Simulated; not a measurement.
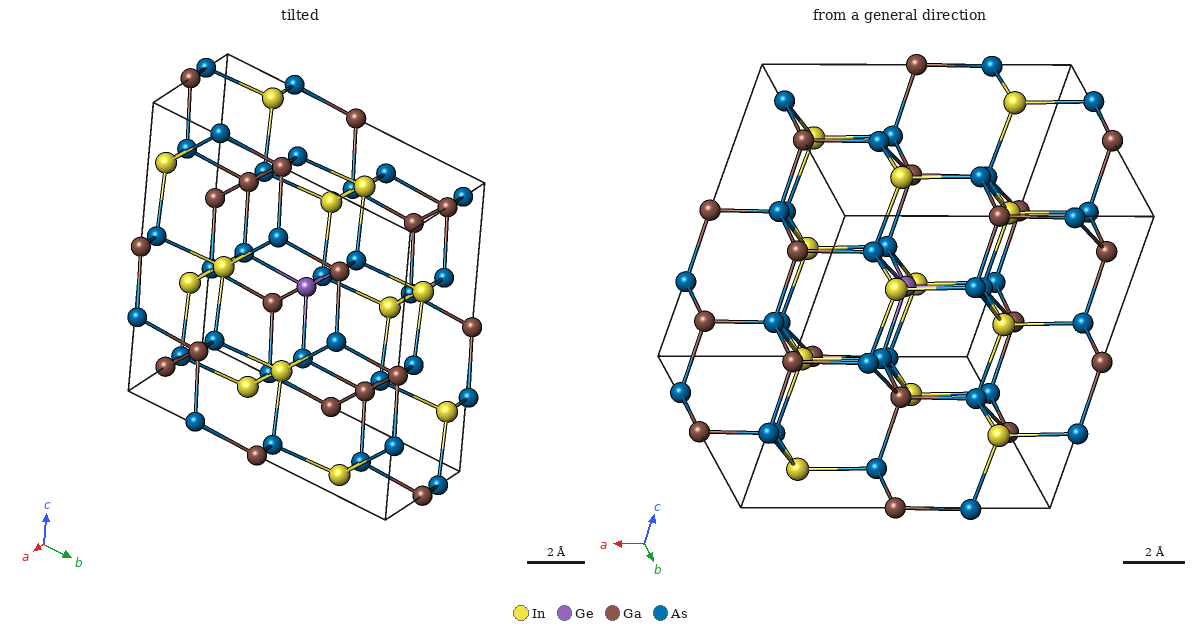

A ball-and-stick rendering, viewed slightly off an axis and from a general direction. Thin lines show the supercell, with boundary atoms drawn in all their periodic places. The host is InGaAs2, in a cell of 32 sites, and the cell is neutral.

### Describe the defect.

Germanium on a gallium site (a substitutional impurity). It is bonded to four As in a tetrahedral arrangement at about 2.6 Å.

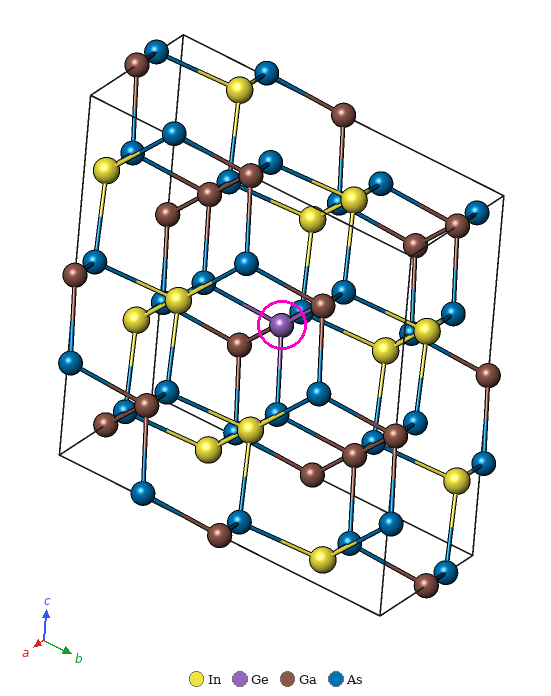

The same cell with a ring at the defect's site.

The atoms were relaxed in the host's cell with the program, DFT PBE, scalar-relativistic, plane waves, PAW.

The PBE relaxation behind this (32 atoms in its input) needed 4.1 min of wall time on 4 threads of Arm Neoverse V1, with a peak memory of 4.6 GiB. The machine was shared with other jobs. The program was a development build.
